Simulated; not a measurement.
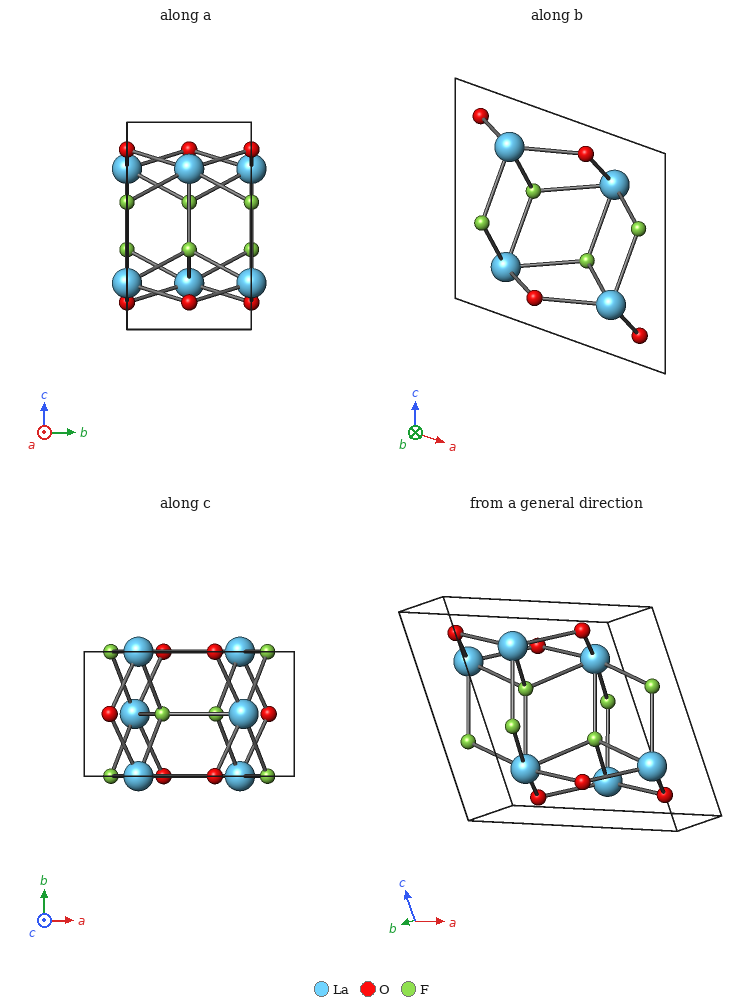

Ball-and-stick representation of a periodic structure, projected along the a axis, along the b axis, along the c axis and from a general direction. The conventional unit cell is outlined; an atom on or near a face, edge or corner is repeated at each equivalent position.

Lattice: a = 7.27 Å, b = 4.05 Å, c = 7.16 Å, α = 90.00°, β = 109.79°, γ = 90.00°.

Question: Read off the composition.

Answer: LaOF. The cell holds 4 La, 4 O, 4 F, counting shared atoms by their share.

Question: Identify the space group.

Answer: C2/m (No. 12), with La on 4i, O on 4i and F on 4i.

Question: In how many dimensions do the bonds extend?

Answer: The bonds build a three-dimensional framework.

The cell started as a structure as deposited in the Crystallography Open Database. The cell was then strained or its atoms displaced on purpose. The program was used for an electronic-structure calculation on it.

Cost: the PBE single point behind this (6 atoms in its input) took 9 s on 4 threads of Arm Neoverse V1, with a peak memory of 0.57 GiB. The host was shared, so the time is rough. The program was a development build.
